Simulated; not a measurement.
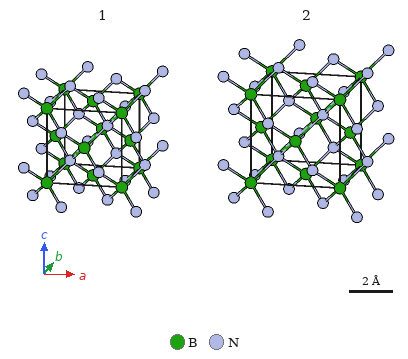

Two geometries of a crystal of BN (a generated structure, set up in F-43m) (coarse preliminary run), drawn at one scale. One is the start of a relaxation, the other its converged end. Style: ball-and-stick. Shown: the conventional cell (4 times the calculation's cell), slightly off an axis. Lengths and directions refer to the drawn axes.

These are results of an electronic-structure code, DFT PBEsol, scalar-relativistic, plane waves, PAW, not measurements. Set-up: plane-wave cutoff 420 eV; k-point mesh 8 × 8 × 8; occupations gaussian; smearing width 0.1 eV; no spin polarisation; cell and atoms relaxed; force threshold 0.05 eV/Å; at most 60 steps.

Question: Which of the two is the end point?

Answer: Structure 1 is the relaxed one. Case: Al → B, P → N on all its sites, cell and atoms relaxed. Over 5 accepted moves (7 points after the start) the energy falls by 1407 meV per atom. All forces vanish by symmetry, so only the cell relaxes. The pressure goes from −73.84 to 0.00 GPa. At 2 points the geometry stayed and the basis and grid were re-selected for the new cell (energy shift of 3.6 meV per atom at most each time). No atom moves by more than 0.005 Å relative to the cell. The volume changes by −40.5 %, with a = b = c 4.288 → 3.606 Å (−15.9 %). Near-neighbour distances that change, for instance: B–N 1.857 → 1.561 Å. The space group stays F-43m (No. 216).

Time and hardware: the PBEsol cell relaxation behind this (2 atoms in its input) took 2 s (wall time) on one thread of AMD EPYC 9R45 (Zen 5), with a peak memory of 0.34 GiB. The command was `dft run input.yaml --threads 1 --pin off --max-ram 2560MiB --backend cpu --events-out ev --progress --plain --runs-dir out`. The host was shared, and the program was a development build.
